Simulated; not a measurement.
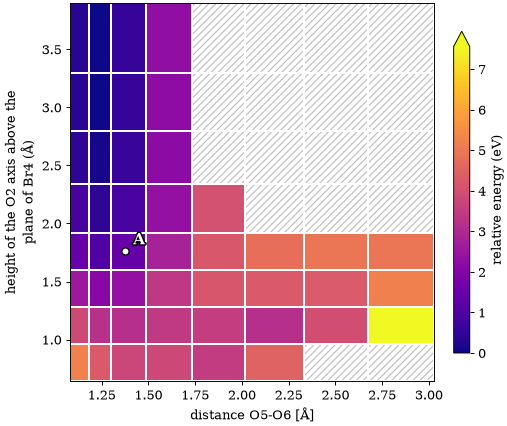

O₂ on a KBr(100) slab cut from the Fm-3m phase, its upper half relaxed before the scan (4 atoms of substrate and one adsorbate in a 1 × 1 cell). O2 lies flat over one site of a rigid substrate while its bond length and height are varied; it sits over a hollow site, heights counted from the top plane, its axis along the first surface vector. First axis: distance O5-O6. Second axis: height of the O2 axis above the plane of Br4. The scan uses an 8 × 8 grid. At 17 points there is no value (left out: too close to the surface, or the stretched molecule far from it). Points are written as (first, second). Energies: eV, counted from the lowest grid point. Energies and slopes of some neighbouring points disagree (a jump in structure or state, or too coarse a mesh). These are results of an electronic-structure code, DFT PBE, scalar-relativistic, plane waves, PAW, not measurements. Settings: cutoff 420 eV, k-mesh 6×6×1, gaussian smearing 0.05 eV, spin-polarised.

Drawn: one coloured cell a grid point, one colour for all values above the top of the scale, hatched blanks where no value was computed, the point A.

> Which way does the force act at A, and how strong is it?

A, at (1.374 Å, 1.76 Å), is not a stationary point. The computed force is 5 eV for each Å towards smaller values of distance O5-O6 and 2.4 eV for each Å towards larger values of the second coordinate.

Timing: the run behind this (6 atoms in its input) took 28 min of wall time on 4 threads of Intel Xeon at 2.5 GHz (Skylake/Cascade Lake). The command was `dft run input.yaml --threads 4 --pin off --max-ram 12288MiB --backend cpu --events-out ev --progress --plain --runs-dir out`. The host was shared, so the time is rough. The program was a development build.
